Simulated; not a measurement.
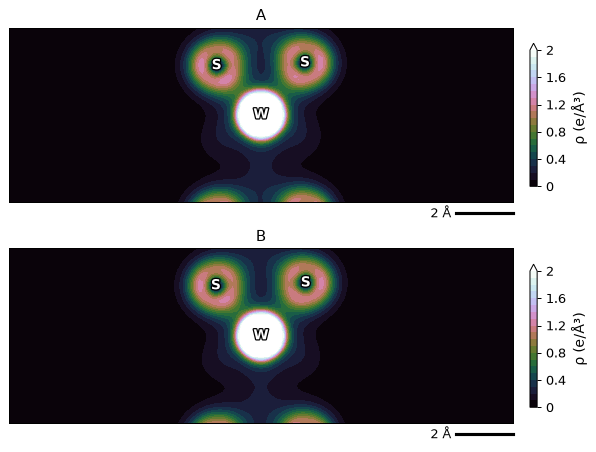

WS₂. The valence pseudo-density of two cells that differ in size, on the (110) plane of each (indices in the axes of the calculation cell), at one length scale and on one colour scale: B has 47.7 Å³ an atom and A 45.4.

Theory: DFT PBEsol+D3(BJ), scalar-relativistic, plane waves, PAW.

In a PAW calculation such maps are meaningful between the atoms, not at the nuclei.

The larger cell:

```xyz
3
Lattice="3.1237 0.0000 0.0000 -1.5619 2.7052 0.0000 0.0000 0.0000 16.9363" Properties=species:S:1:pos:R:3 pbc="T T T"
W     0.0000    1.8035    0.0000
S     1.5049    0.9017   15.3636
S     1.6188    0.9017    1.5727
```

The smaller cell: a = 3.072 Å, b = 3.072 Å, c = 16.653 Å, α = 90.00°, β = 90.00°, γ = 120.00°.

Question: What does the compression do to the bonding and the properties?

Answer: From the larger cell to the smaller, the shortest W–S contact goes from 2.36 to 2.32 Å, and the density at its midpoint from 0.69 to 0.74 e/Å³; the pressure goes from 0.1 to 3.6 GPa; the Kohn–Sham gap goes from 2.0 eV to 2.1 eV.

Run times: of two timed runs behind this (PBEsol+D3(BJ) single point; inputs of 3 atoms), the shorter needed 11 s of wall time and the longer 12 s, on one thread of Intel Xeon 6975P-C (Granite Rapids). The hosts were shared, and the program was a development build.
